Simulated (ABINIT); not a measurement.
## Run report: Ti, geometry relaxation (part 1 of 2)

Ti (Fm-3m, 1 atom in the cell), computed with Kohn-Sham DFT of a periodic cell, LDA, PseudoDojo NC SR LDA v0.4.1 standard, no spin polarisation (ABINIT 10.8.3).

The structure derives from an entry of the Crystallography Open Database.

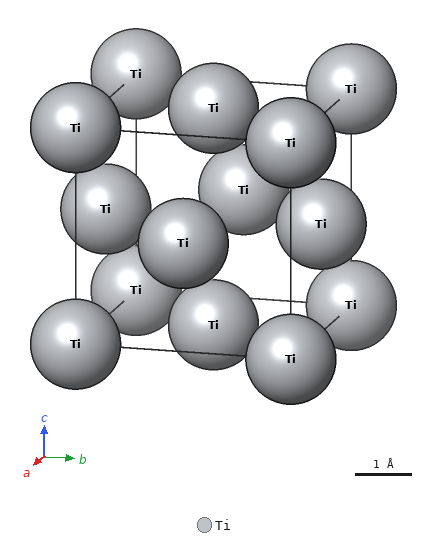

Figure 1. The input geometry (spheres-only view of the cell 4 times as large as that of the calculation, set on its symmetry axes, seen slightly off an axis). An atom can appear more than once, as a periodic image.

Key numbers

- outcome: converged
- space group (tolerance 0.01 Å): Fm-3m (225)
- electrons treated: 12
- free energy: −1614.8299 eV
- Fermi energy: 10.601 eV
- gap on the k-point mesh: none (metallic)
- pressure: 0.00 GPa
- final volume: 16.01 Å³
- largest force (length of the vector) at the end: under 0.001 eV/Å
- final cell: a = 2.829 Å, b = 2.829 Å, c = 2.829 Å, α = 60.00°, β = 60.00°, γ = 60.00°
- hardware: 4 threads of Arm Neoverse V1, 24 GiB of memory available, shared host

Input file
```
# Pseudopotentials
pp_dirpath "./"
pseudos "Ti.upf"

# Structure
acell 3*1.0 Angstrom
rprim
     0.0000000000     2.0300000000     2.0300000000
     2.0300000000     0.0000000000     2.0300000000
     2.0300000000     2.0300000000     0.0000000000
ntypat 1
znucl 22
natom 1
typat 1
chkprim 0
chksymtnons 0
tolsym 1.0e-6
xred
            0.0            0.0            0.0

# Plane-wave basis
ecut 42.0
ecutsm 0.5

# k points
kptopt 1
ngkpt 8 8 8
nshiftk 1
shiftk 0.0 0.0 0.0

# Exchange and correlation
ixc 7

# Bands and occupations
nband 10
occopt 3
tsmear 0.05 eV

# SCF cycle
nstep 80
tolvrs 1.0e-12

# Output
iomode 3
prteig 0
prtebands 0
prtwf 0
prtden 0

# Relaxation
ionmov 2
optcell 2
ntime 50
tolmxf 2.0e-5
dilatmx 1.08
```

Run as:
```bash
mpirun --bind-to none -np 4 abinit run.abi > log 2>&1
```

Output
```
.Version 10.8.3 of ABINIT
 Symmetries : space group Fm -3 m (#225); Bravais cF (face-center cubic)
================================================================================
 Values of the parameters that define the memory need of the present run
     intxc =       0    ionmov =       2      iscf =       7    lmnmax =       6
     lnmax =       6     mgfft =      36  mpssoang =       3    mqgrid =    3001
     natom =       1  nloc_mem =       1    nspden =       1   nspinor =       1
    nsppol =       1      nsym =      48    n1xccc =    2501    ntypat =       1
    occopt =       3   xclevel =       1
       mpw =        1868          nfft =       46656          nkpt =          29
================================================================================
================================================================================

--------------------------------------------------------------------------------
------------- Echo of variables that govern the present computation ------------
--------------------------------------------------------------------------------
 -outvars: echo values of preprocessed input variables --------
            acell      1.8897261259E+00  1.8897261259E+00  1.8897261259E+00 Bohr
              amu      4.78800000E+01
          chkprim           0
      chksymtnons           0
          dilatmx      1.08000000E+00
             ecut      4.20000000E+01 Hartree
           ecutsm      5.00000000E-01 Hartree
           ionmov           2
              ixc           7
         kptrlatt        8    0    0      0    8    0      0    0    8
          kptrlen      4.34010154E+01
            natom           1
            nband          10
            ngfft          36      36      36
             nkpt          29
            nstep          80
             nsym          48
            ntime          50
           ntypat           1
           occopt           3
          optcell           2
           prtden           0
        prtebands           0
           prteig           0
            prtwf           0
            rprim      0.0000000000E+00  2.0300000000E+00  2.0300000000E+00
                       2.0300000000E+00  0.0000000000E+00  2.0300000000E+00
                       2.0300000000E+00  2.0300000000E+00  0.0000000000E+00
          spgroup         225
           tolmxf      2.00000000E-05
           tolsym      1.00000000E-06
           tolvrs      1.00000000E-12
           tsmear      1.83746611E-03 Hartree
            typat      1
            znucl       22.00000

================================================================================

 chkinp: Checking input parameters for consistency.

================================================================================
== DATASET  1 ==================================================================

--- !DatasetInfo
iteration_state: {dtset: 1, }
dimensions: {natom: 1, nkpt: 29, mband: 10, nsppol: 1, nspinor: 1, nspden: 1, mpw: 1868, }
cutoff_energies: {ecut:  42.0, pawecutdg:  -1.0, }
electrons: {nelect:   1.20000000E+01, charge:   0.00000000E+00, occopt:   3.00000000E+00, tsmear:   1.83746611E-03, }
meta: {optdriver: 0, ionmov: 2, optcell: 2, iscf: 7, paral_kgb: 0, }
...

 Exchange-correlation functional for the present dataset will be:
  LDA: Perdew-Wang 92 LSD fit to Ceperley-Alder data - ixc=7
  J.P.Perdew and Y.Wang, PRB 45, 13244 (1992)

 Real(R)+Recip(G) space primitive vectors, cartesian coordinates (Bohr,Bohr^-1):
 R(1)=  0.0000000  3.8361440  3.8361440  G(1)= -0.1303392  0.1303392  0.1303392
 R(2)=  3.8361440  0.0000000  3.8361440  G(2)=  0.1303392 -0.1303392  0.1303392
 R(3)=  3.8361440  3.8361440  0.0000000  G(3)=  0.1303392  0.1303392 -0.1303392
 Unit cell volume ucvol=  1.1290540E+02 bohr^3
 Angles (23,13,12)=  6.00000000E+01  6.00000000E+01  6.00000000E+01 degrees

 getcut: wavevector=  0.0000  0.0000  0.0000  ngfft=  36  36  36
         ecut(hartree)=     48.989   => boxcut(ratio)=   2.10610

--- Pseudopotential description ------------------------------------------------
- pspini: atom type   1  psp file is ./Ti.upf
  22.00000  12.00000  180309                  znucl, zion, pspdat
12 -1012 2 -1 1568                            pspcod,pspxc,lmax,lloc,mmax
     nproj     2     2     2

   1.78123585E+02                                ecore*ucvol(ha*bohr**3)
--------------------------------------------------------------------------------

================================================================================

=== [ionmov= 2] Broyden-Fletcher-Goldfarb-Shanno method (forces)
================================================================================

--- Iteration: ( 1/50) Internal Cycle: (1/1)
--------------------------------------------------------------------------------

---SELF-CONSISTENT-FIELD CONVERGENCE--------------------------------------------

--- !BeginCycle
iteration_state: {dtset: 1, itime: 1, icycle: 1, }
solver: {iscf: 7, nstep: 80, nline: 4, wfoptalg: 0, }
tolerances: {tolvrs: 1.00E-12, }
...

     iter   Etot(hartree)      deltaE(h)  residm     vres2
 ETOT  1  -59.297686790311    -5.930E+01 4.918E-01 7.040E+01
 ETOT  2  -59.332109508500    -3.442E-02 7.058E-02 6.691E+01
 ETOT  3  -59.343448463692    -1.134E-02 4.614E-03 1.733E-01
 ETOT  4  -59.343479507854    -3.104E-05 1.457E-03 1.394E-02
 ETOT  5  -59.343481687417    -2.180E-06 2.300E-04 2.724E-04
 ETOT  6  -59.343481733636    -4.622E-08 5.490E-04 1.274E-06
 ETOT  7  -59.343481733889    -2.524E-10 8.443E-05 8.564E-08
 ETOT  8  -59.343481733901    -1.205E-11 1.974E-04 4.711E-10
 ETOT  9  -59.343481733904    -3.766E-12 3.058E-05 5.162E-12
 ETOT 10  -59.343481733905    -4.476E-13 6.950E-05 8.409E-15

 At SCF step   10       vres2   =  8.41E-15 < tolvrs=  1.00E-12 =>converged.

 Cartesian components of stress tensor (hartree/bohr^3)
  sigma(1 1)=  1.66633866E-04  sigma(3 2)=  0.00000000E+00
  sigma(2 2)=  1.66633866E-04  sigma(3 1)=  0.00000000E+00
  sigma(3 3)=  1.66633866E-04  sigma(2 1)=  0.00000000E+00

--- !ResultsGS
iteration_state: {dtset: 1, itime: 1, icycle: 1, }
comment   : Summary of ground state results
lattice_vectors:
- [  0.0000000,   3.8361440,   3.8361440, ]
- [  3.8361440,   0.0000000,   3.8361440, ]
- [  3.8361440,   3.8361440,   0.0000000, ]
lattice_lengths: [   5.42513,    5.42513,    5.42513, ]
lattice_angles: [ 60.000,  60.000,  60.000, ] # degrees, (23, 13, 12)
lattice_volume:   1.1290540E+02
convergence: {deltae: -4.476E-13, res2:  8.409E-15, residm:  6.950E-05, diffor: null, }
etotal    :  -5.93434817E+01
entropy   :   0.00000000E+00
fermie    :   3.68508085E-01
cartesian_stress_tensor: # hartree/bohr^3
- [  1.66633866E-04,   0.00000000E+00,   0.00000000E+00, ]
- [  0.00000000E+00,   1.66633866E-04,   0.00000000E+00, ]
- [  0.00000000E+00,   0.00000000E+00,   1.66633866E-04, ]
pressure_GPa:  -4.9025E+00
xred      :
- [  0.0000E+00,   0.0000E+00,   0.0000E+00, Ti]
cartesian_forces: # hartree/bohr
- [ -0.00000000E+00,  -0.00000000E+00,  -0.00000000E+00, ]
force_length_stats: {min:   0.00000000E+00, max:   0.00000000E+00, mean:   0.00000000E+00, }
...

 Integrated electronic density in atomic spheres:
 ------------------------------------------------
 Atom  Sphere_radius  Integrated_density
    1        2.00000          9.54930998

---OUTPUT-----------------------------------------------------------------------

 Cartesian coordinates (xcart) [bohr]
  0.00000000000000E+00  0.00000000000000E+00  0.00000000000000E+00
 Reduced coordinates (xred)
  0.00000000000000E+00  0.00000000000000E+00  0.00000000000000E+00
 Cartesian forces (fcart) [Ha/bohr]; max,rms= 0.00000E+00 0.00000E+00 (free atoms)
 -0.00000000000000E+00 -0.00000000000000E+00 -0.00000000000000E+00
 Gradient of E wrt nuclear positions in reduced coordinates (gred)
  0.00000000000000E+00  0.00000000000000E+00  0.00000000000000E+00
 Scale of Primitive Cell (acell) [bohr]
  1.88972612590778E+00  1.88972612590778E+00  1.88972612590778E+00
 Real space primitive translations (rprimd) [bohr]
  0.00000000000000E+00  3.83614403559280E+00  3.83614403559280E+00
  3.83614403559280E+00  0.00000000000000E+00  3.83614403559280E+00
  3.83614403559280E+00  3.83614403559280E+00  0.00000000000000E+00
 Unitary Cell Volume (ucvol) [Bohr^3]=  1.12905399402112E+02
 Angles (23,13,12)= [degrees]
  6.00000000000000E+01  6.00000000000000E+01  6.00000000000000E+01
 Lengths [Bohr]
  5.42512692235199E+00  5.42512692235199E+00  5.42512692235199E+00
 Stress tensor in cartesian coordinates (strten) [Ha/bohr^3]
  1.66633865533547E-04  0.00000000000000E+00  0.00000000000000E+00
  0.00000000000000E+00  1.66633865533547E-04  0.00000000000000E+00
  0.00000000000000E+00  0.00000000000000E+00  1.66633865533563E-04
 Total energy (etotal) [Ha]= -5.93434817339048E+01

--- Iteration: ( 2/50) Internal Cycle: (1/1)
--------------------------------------------------------------------------------

---SELF-CONSISTENT-FIELD CONVERGENCE--------------------------------------------

--- !BeginCycle
iteration_state: {dtset: 1, itime: 2, icycle: 1, }
solver: {iscf: 7, nstep: 80, nline: 4, wfoptalg: 0, }
tolerances: {tolvrs: 1.00E-12, }
...

     iter   Etot(hartree)      deltaE(h)  residm     vres2
 ETOT  1  -59.340018885688    -5.934E+01 3.116E-05 2.379E+01
 ETOT  2  -59.341257143716    -1.238E-03 1.641E-05 1.477E+01
 ETOT  3  -59.343715642840    -2.458E-03 8.497E-05 6.285E-03
 ETOT  4  -59.343717661311    -2.018E-06 3.352E-06 3.440E-05
 ETOT  5  -59.343717669295    -7.984E-09 5.161E-07 8.846E-07
 ETOT  6  -59.343717669514    -2.193E-10 4.550E-07 2.025E-08
 ETOT  7  -59.343717669520    -5.301E-12 1.017E-07 2.355E-10
 ETOT  8  -59.343717669519     7.390E-13 9.737E-08 7.050E-13

 At SCF step    8       vres2   =  7.05E-13 < tolvrs=  1.00E-12 =>converged.

 Cartesian components of stress tensor (hartree/bohr^3)
  sigma(1 1)=  1.12853946E-04  sigma(3 2)=  0.00000000E+00
  sigma(2 2)=  1.12853946E-04  sigma(3 1)=  0.00000000E+00
  sigma(3 3)=  1.12853946E-04  sigma(2 1)=  0.00000000E+00

--- !ResultsGS
iteration_state: {dtset: 1, itime: 2, icycle: 1, }
comment   : Summary of ground state results
lattice_vectors:
- [  0.0000000,   3.8169671,   3.8169671, ]
- [  3.8169671,   0.0000000,   3.8169671, ]
- [  3.8169671,   3.8169671,   0.0000000, ]
lattice_lengths: [   5.39801,    5.39801,    5.39801, ]
lattice_angles: [ 60.000,  60.000,  60.000, ] # degrees, (23, 13, 12)
lattice_volume:   1.1122060E+02
convergence: {deltae:  7.390E-13, res2:  7.050E-13, residm:  9.737E-08, diffor: null, }
etotal    :  -5.93437177E+01
entropy   :   0.00000000E+00
fermie    :   3.75575237E-01
cartesian_stress_tensor: # hartree/bohr^3
- [  1.12853946E-04,   0.00000000E+00,   0.00000000E+00, ]
- [  0.00000000E+00,   1.12853946E-04,   0.00000000E+00, ]
- [  0.00000000E+00,   0.00000000E+00,   1.12853946E-04, ]
pressure_GPa:  -3.3203E+00
xred      :
- [  0.0000E+00,   0.0000E+00,   0.0000E+00, Ti]
cartesian_forces: # hartree/bohr
- [ -0.00000000E+00,  -0.00000000E+00,  -0.00000000E+00, ]
force_length_stats: {min:   0.00000000E+00, max:   0.00000000E+00, mean:   0.00000000E+00, }
...

 Integrated electronic density in atomic spheres:
 ------------------------------------------------
 Atom  Sphere_radius  Integrated_density
    1        2.00000          9.55828183
```
